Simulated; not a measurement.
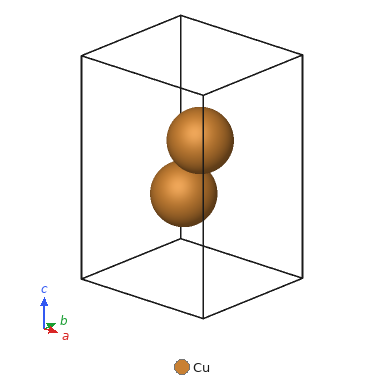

System: Cu, space group Cmcm (No. 63). The picture shows the cell.

Structure:
```
CELL_PARAMETERS angstrom
1.21846 -3.97638 0.00000
1.21846 3.97638 0.00000
0.00000 0.00000 2.47550
ATOMIC_POSITIONS crystal
Cu 0.13387 0.86613 0.25000
Cu 0.86613 0.13387 0.75000
```

How it was computed, with an electronic-structure code: biaxial strain in the xy plane and strain along z of a crystal, fractional coordinates fixed, by plane-wave density functional theory with PAW datasets, free energies less that of the undisturbed cell. Level: PBEsol, no spin polarisation.

- wave cutoff: 420 eV
- k mesh: 20×20×20
- occupations: Gaussian
- smearing width: 0.15 eV
- k shift: (0, 0, 0) (mesh steps)
- start: as given

What does the calculation give for the map of the energy change over strain zz and strain xx = yy? The grid: strain zz −0.08, −0.04, 0, 0.04, 0.08 ; strain xx = yy −0.08, −0.04, 0, 0.04, 0.08.

At the origin the energy is lower than all eight neighbouring grid points, so a minimum lies at or close to the given structure. The energy change is least, 0 meV/atom, at strain zz of 0 and strain xx = yy of 0, and largest, 414 meV/atom, at strain zz of −0.08 and strain xx = yy of −0.08. Near the origin the softest direction lies along strain zz, turned by about 20° so that strain xx = yy takes the opposite sign; the curvature across the valley is 3.5 times that along it.

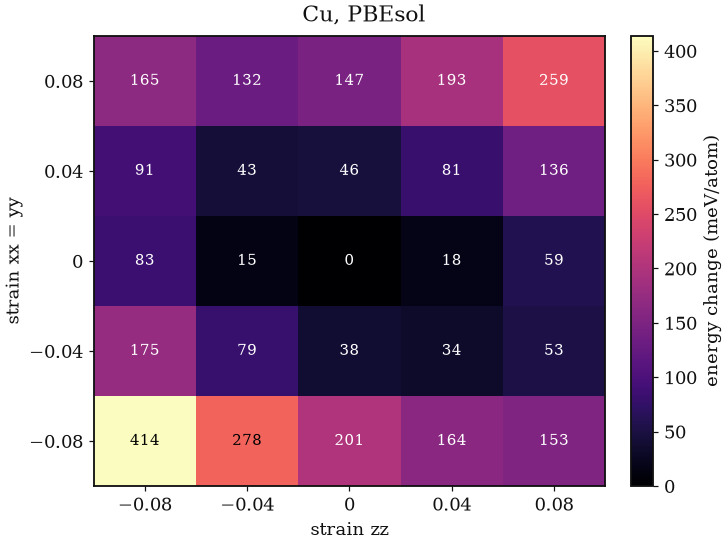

Keep in mind: reference crystal is not relaxed.

Run times: 25 of the runs behind this (PBEsol single point; inputs of 2 atoms) needed 23 to 53 s of wall time each (median 35 s), on one thread of Intel Xeon at 2.7 GHz. Launch command: `dft run input.yaml --threads 1 --pin off --max-ram 2560MiB --backend cpu --events-out ev --progress --plain --runs-dir out`. The hosts were shared, and the program was a development build.
